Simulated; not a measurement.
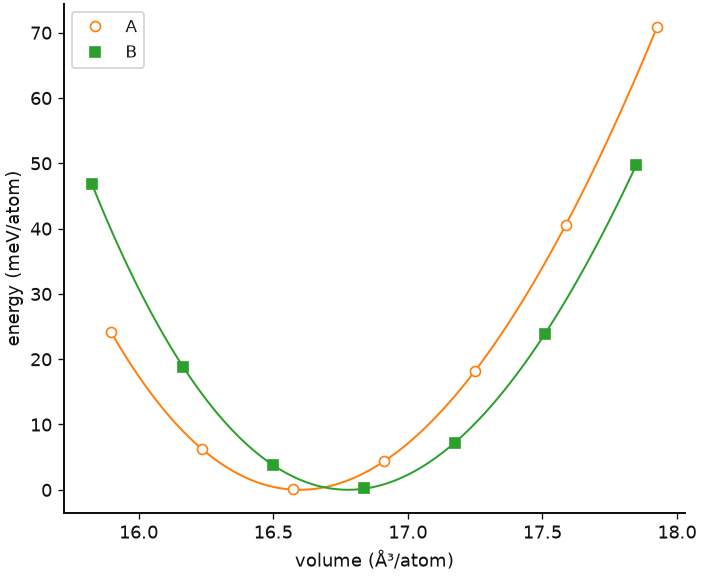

The figure compares two calculations of the energy against volume, each curve from its own zero. The first is for TaW, space group Cmmm (No. 65).

The cell holds 2 atoms.

Computed with an electronic-structure code: plane-wave DFT, no spin polarisation; energies at scaled volumes of the given cell, shape and fractions fixed, counted from the fit's minimum, third-order Birch-Murnaghan fit. Level: HSE06.

- k mesh: 6×6×4
- occupations: Fermi–Dirac
- smearing width: 0.05 eV
- potentials: built-in PAW
- wave cutoff: 420 eV
- density cutoff: 1680 eV

In the second, Ta is replaced by Nb on all its sites, which gives NbW in the same structure.

Q: Which of A and B is the second calculation, and what did the change do?

A: A. The equilibrium volume falls from 16.78 to 16.60 Å³/atom (−1.1 %) and the bulk modulus falls from 255 to 243 GPa (−4.7 %).

For both, limits of the calculation: coarse k mesh; the atomic fractions, and in a volume scan the shape, are frozen while scaling, which makes layered, chain and framework solids too stiff.

V0 and the bulk modulus come from third-order Birch–Murnaghan fits.

Cost: of two timed runs behind this (HSE06 equation of state; inputs of 2 atoms), the shorter needed 2.3 min of wall time and the longer 2.7 min, on 2 threads of AMD EPYC 7R13 (Zen 3). The hosts were shared with other jobs. The program was a development build.
